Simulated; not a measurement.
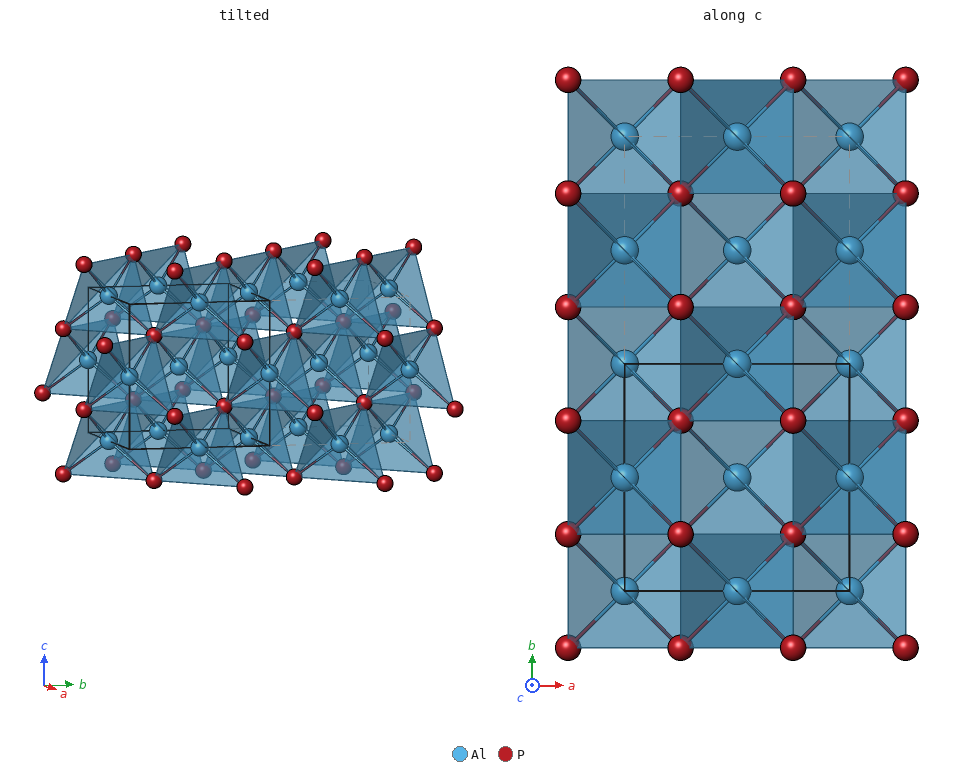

Drawn in the polyhedral manner and seen slightly off an axis and along the c axis. One drawn cell (a repeat of the simulation cell) is drawn solid; the view covers 1×2×1 cells. A few atoms beyond the faces are included.

AlP, a = 5.48 Å, b = 5.53 Å, c = 5.53 Å, α = 90.58°, β = 90.00°, γ = 90.00°.

Level of theory and settings: DFT PBE, scalar-relativistic, plane waves, PAW, plane waves up to 420 eV, k-points about 0.20 Å⁻¹ apart, Gaussian smearing of 0.02 eV, no spin polarisation.

Does it come out as a metal, or with a gap?

Answer. A semiconductor at this level, with a gap of 1.57 eV.

Which way would the volume go on relaxing?

Answer. The computed pressure is -0.4 GPa (stretched: it would shrink).

The structure comes from a structure listed in the Materials Project. Later steps of the study changed the cell or its atoms. It was the input of a calculation with the program.

Time and hardware: the run behind this (4 atoms in its input, 2 SCF iterations) needed 23 s of wall time on one thread of AMD EPYC 7R43 (Zen 3), with a peak memory of 0.45 GiB. The host was shared, and the program was a development build.
